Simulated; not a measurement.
**Band-structure calculation of BN**

- system: BN (Imm2, 2 atoms in the cell)
- method: DFT, PBE, plane waves, PAW, no spin polarisation

The structure derives from an entry of the Crystallography Open Database. The geometry comes from this level: r2SCAN (a point of a series of strains). It belongs to a series of runs on one base structure; here: shear_xy strain +2.6%.

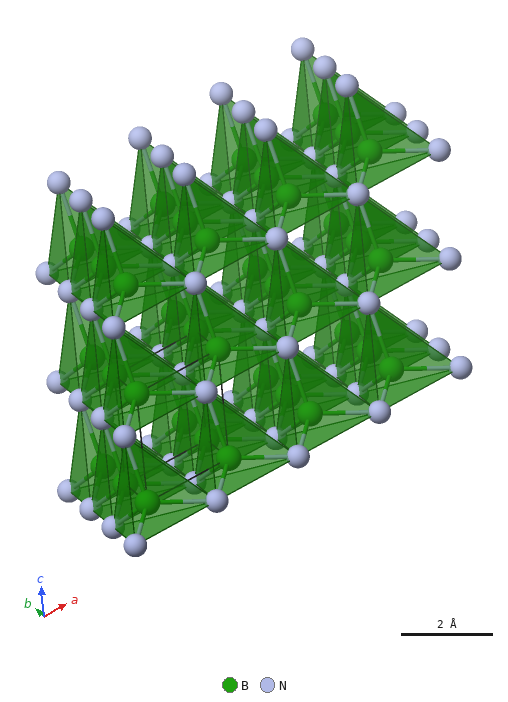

Fig. 1: The structure as given in the input (polyhedral view of the reduced cell, repeated 3 × 2 × 2, seen slightly off an axis; polyhedra are completed across the faces of the cell).

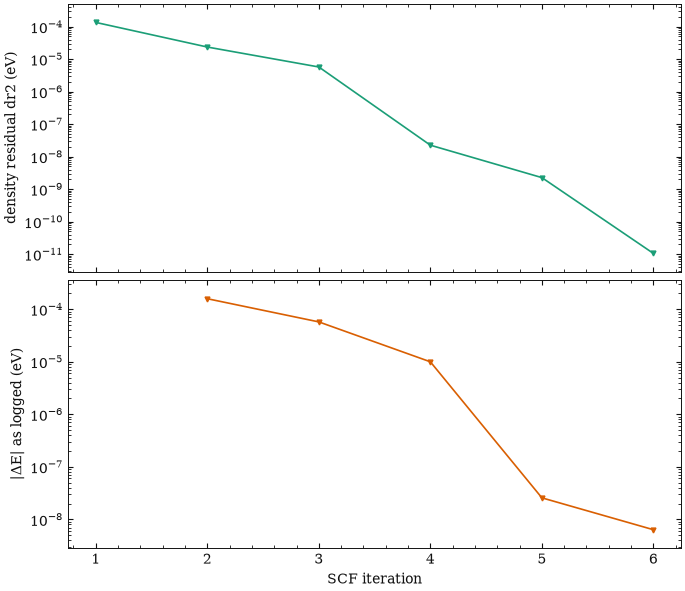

Fig. 2: Convergence of the self-consistent field: density residual dr2 and size of the energy change against the SCF iteration. The residual falls at every step.

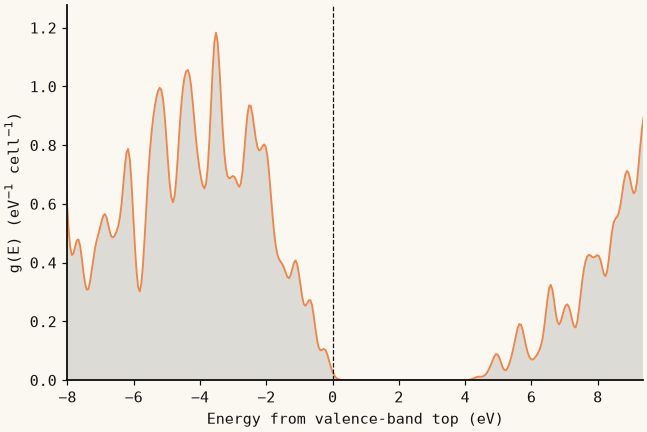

Fig. 3: Density of states (the curve is built from the levels of the k mesh with Gaussians 0.3 eV wide, which also blur the band edges), with energies from the valence-band top. There is a gap of 4.37 eV on the k-point mesh. Small ripples come from the finite k-point mesh.

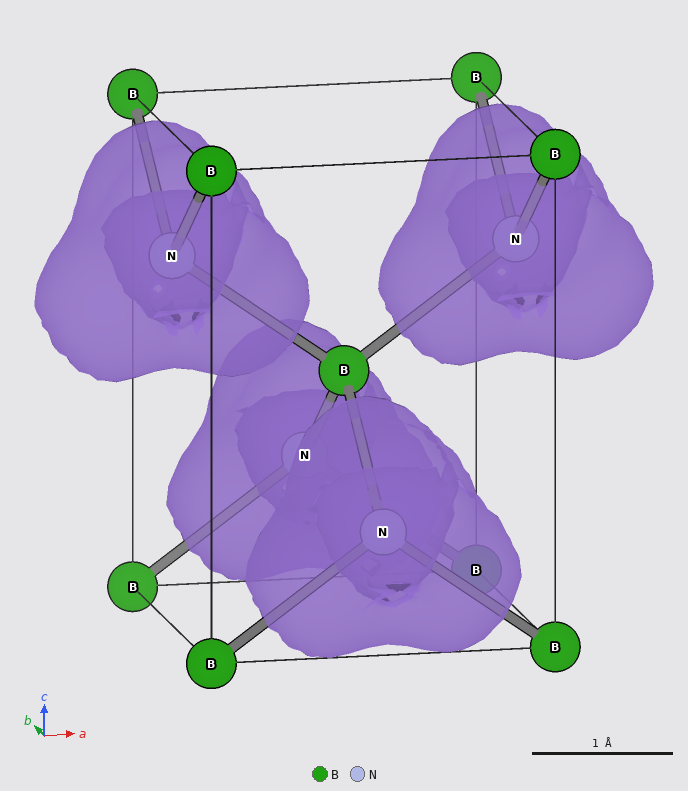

Fig. 4: Isosurface of the electron localisation function at 0.7 (purple), seen slightly off an axis. Core shells and regions of very low density are left out. Sticks mark near contacts. The outline is the cell set on symmetry axes. The plotted fields are those of the smooth pseudo-waves, so they aren't physical inside the PAW spheres.

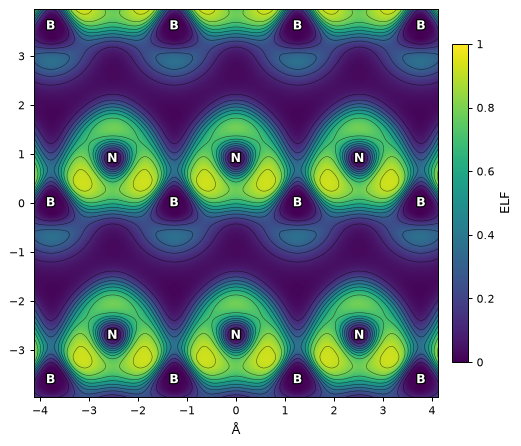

Fig. 5: ELF on the (010) plane of the conventional cell. The section cuts through B and N sites.

These pictures come from the run below.

## Input file
```yaml
crystal:
  lattice:
    - [0.0236432017, 1.8048245542, 1.8048245542]
    - [1.8048245542, 0.0236432017, 1.8048245542]
    - [1.8284677559, 1.8284677559, 0.0]
  atoms:
    - { symbol: B, position: [0.0001192129, 0.0001192129, -0.0001192129] }
    - { symbol: "N", position: [0.2498807871, 0.2498807871, 0.2501192129] }
kpoints:
  mp_grid: { grid: [12, 12, 12] }
  band_path:
    path:
      - [0.0, 0.0, 0.0]
      - [-0.5, -0.5, 0.0]
      - [-0.375, -0.375, 0.25]
      - [-0.375, 0.0, 0.375]
      - [0.0, 0.0, 0.5]
      - [-0.5, -0.25, 0.25]
    npoints: 1
hamiltonian:
  xc: pbe
scf:
  occupations: { method: fermi_dirac, width: 0.02 }
  n_extra_bands: 4
output:
  forces: true
  stress: true
  eigenvalues: true
  write_density: true
  write_potential: true
  elf: true
  volumetric_format: npy
```

Launch command:
```bash
dft run input.yaml --threads 4 --pin off --max-ram 5529MiB --backend cpu --events-out ev --progress --plain --runs-dir out
```

## The program's output
```
scf.n_extra_bands = 4 over 4 filled bands (N_el = 8.0): the run solves 8 bands
Engine: dft, aarch64-unknown-linux-gnu
Pseudopotentials: kind: paw
Pseudopotential: B, paw, valence charge 3, recommended cutoff 420 eV (normal), B.paw
Pseudopotential: N, paw, valence charge 5, recommended cutoff 420 eV (normal), N.paw
Functional definition: PBE
  parameter kappa = 0.804
  parameter beta = 0.06672455060314922
  exchange = pbe_x(kappa = kappa, mu = beta*pi^2/3)
  correlation = pbe_c(beta = beta)
Crystal: 2 atoms, lattice volume = 11.756 Å³
Basis set: ecut = 420 eV, 247 PW (Γ), exchange–correlation on 36×36×36 points (8 copies of the dense FFT grid, shifted against one another)
Bands: 8, of which v1, the nominal top of the filled ones, is band 4 counted from 1 (3 counted from 0)
Symmetry: 4 space group operations
Space group: Imm2 (ITA 44), of the structure as read, at distance tolerance 2.3e-5 Å
k-points: 280 of 1728 (time reversal used)
Non-local potential: B, projectors of the file, l = 0: 2, l = 1: 2, l = 2: 1
Non-local potential: N, projectors of the file, l = 0: 2, l = 1: 2, l = 2: 1
PAW form: soft (Blöchl's): semilocal exchange-correlation on the pseudo side does not see the compensation charge
PAW one-centre angular grid: B, 110 points (default); XC on 64 Gauss nodes
PAW one-centre angular grid: N, 110 points (default); XC on 64 Gauss nodes
Initial density: superposition of atomic densities (neutral atoms: chi_scale 0, normalization atom), corrected by the library's trained network
Initial wavefunctions: pseudopotential atomic-orbital guess
Functional: x = pbe(κ = 0.804, μ = 0.2195149727645171), c = pbe(β = 0.06672455060314922)
SCF iter   1: F=—  HF=-542.261925 eV  |F-HF|=—  |Δ(HF+E_count)|=         —  Δρ=1.62e-3  dr2=1.35e-4  ethr=1.77e-3  ⟨swp⟩=4.9  Hψ=14548  notcnv=0
preconditioner: auto → none  [insulator: Δε(μ)=4.371 eV  Ē_g=20.076 eV  σ=0.020 eV  W_gap=1.00  n_scr=0 (ndim 8)  ℏωp=30.6 eV  f_vac=0.000  D(μ)=0.00/eV (n_scr^D=0)  ε∞_Penn≈3.3]
SCF iter   2: F=—  HF=-542.262083 eV  |F-HF|=—  |Δ(HF+E_count)|=   1.58e-4  Δρ=8.55e-4  dr2=2.36e-5  ethr=1.69e-6  ⟨swp⟩=2.0  Hψ=5600  notcnv=0
SCF iter   3: F=—  HF=-542.262140 eV  |F-HF|=—  |Δ(HF+E_count)|=   5.72e-5  Δρ=3.25e-4  dr2=5.74e-6  ethr=2.95e-7  ⟨swp⟩=2.6  Hψ=3474  notcnv=0
iter 4 did not close the SCF: its close was put off for the readings that it lacked (scf_convergence_deferred on its scf_iter line)
SCF iter   4: F=-542.262150 eV  HF=-542.262150 eV  |F-HF|=2.61e-8  |Δ(HF+E_count)|=   9.96e-6  Δρ=2.56e-5  dr2=2.25e-8  ethr=7.18e-8  ⟨swp⟩=2.3  Hψ=3283  notcnv=0
iter 5 did not close the SCF: its close was put off for the readings that it lacked (scf_convergence_deferred on its scf_iter line)
SCF iter   5: F=-542.262150 eV  HF=-542.262150 eV  |F-HF|=5.71e-9  |Δ(HF+E_count)|=   2.57e-8  Δρ=8.32e-6  dr2=2.26e-9  ethr=2.81e-10  ⟨swp⟩=2.4  Hψ=3115  notcnv=0
SCF iter   6: F=-542.262150 eV  HF=-542.262150 eV  |F-HF|=2.59e-11  |Δ(HF+E_count)|=   6.36e-9  Δρ=4.46e-7  dr2=1.05e-11  ethr=2.82e-11  ⟨swp⟩=4.2  Hψ=10048  notcnv=0
SCF 1 converged in 6 iterations: F = -542.262150 eV  dr2 = 1.05e-11
  greatest PAW one-centre occupation: 0.787 electrons in one spin orbital (limit 2), on the N atom at site 1 (counted from 0), in its partial waves of l = 0
NSCF: frozen V_eff on 6 k-points
SCF converged after 6 iterations
Free energy (F): -542.262150 eV
Harris-Foulkes:  -542.262150 eV  (|F-HF|=2.59e-11)
Internal energy: -542.262150 eV  (E = F + TS)
E sigma→0 (E₀):  -542.262150 eV
Fermi energy:    13.501349 eV
--- Per-component energies (eV) ---
  E_band       = 26.856807
  E_kinetic    = 185.911121
  E_local      = -174.932784  (includes V_loc(G=0)·N_el)
  E_nonlocal   = 56.632244
  E_hartree    = 49.023109
  E_xc         = -93.517556
  E_vxc        = -116.323385  (∫ρ·V_xc dr)
  E_paw        = -206.482308  (= ΣΔE_a)
  E_vpaw       = -22.476702  (= ΣTr[D̂ρ^β])
  E_aug_tail   = 0.000102  (compensation charges beyond the density's cutoff)
  E_ewald      = -358.896078
  E_smearing   = -0.000000  (= −TS)
  E_closure    = -0.000000  (closes the sum)
  Σ components = -542.262150   (vs F -542.262150, Δ=0.00e0)
--- Forces (eV/Å), atoms counted from 1 ---
  atom   1  B     -0.00000000     0.00000000     0.02982920
  atom   2  N      0.00000000    -0.00000000    -0.02983038
  max |Σ_I F_I| component: 1.18e-6 eV/Å
--- Stress (GPa, compression-positive) ---
        5.156488     -11.964044       0.000000
      -11.964044       5.156488      -0.000000
        0.000000      -0.000000       4.818733
  P = ⅓ Tr σ = 5.0439 GPa (50.439 kbar)
--- Band table (eV; the first three rows and the last of 280) ---
  k-point 0: bands = ["-9.0317", "11.1975", "11.2468", "11.3177", "19.7650", "19.9441", "20.4587", "21.8228"]
  k-point 1: bands = ["-8.8653", "10.2657", "11.0632", "11.1428", "20.0311", "20.3717", "20.7179", "22.2256"]
  k-point 2: bands = ["-8.3725", "8.1265", "10.6523", "10.7140", "20.5470", "21.0532", "21.3226", "23.3982"]
  k-point 279: bands = ["-3.4237", "2.3072", "6.0848", "6.5774", "15.6886", "20.5866", "29.2169", "29.2726"]
```

## Summary

| quantity | value |
| --- | --- |
| outcome | converged |
| space group (tolerance 0.01 Å) | Imm2 (44) |
| electrons treated | 8 |
| free energy | −542.2621 eV |
| Fermi energy | 13.501 eV |
| gap on the k-point mesh | 4.37 eV |
| pressure | 5.04 GPa |
| largest force (length of the vector) | 0.030 eV/Å |
| hardware | 4 threads of Arm Neoverse V1, 24 GiB of memory available, shared host |
| wall time | 1.4 s (CPU time 5 s) |
| peak memory | 0.31 GiB |

## Notes

The cell is under a pressure of 5.0 GPa at this level, so it is not at its volume of zero pressure.
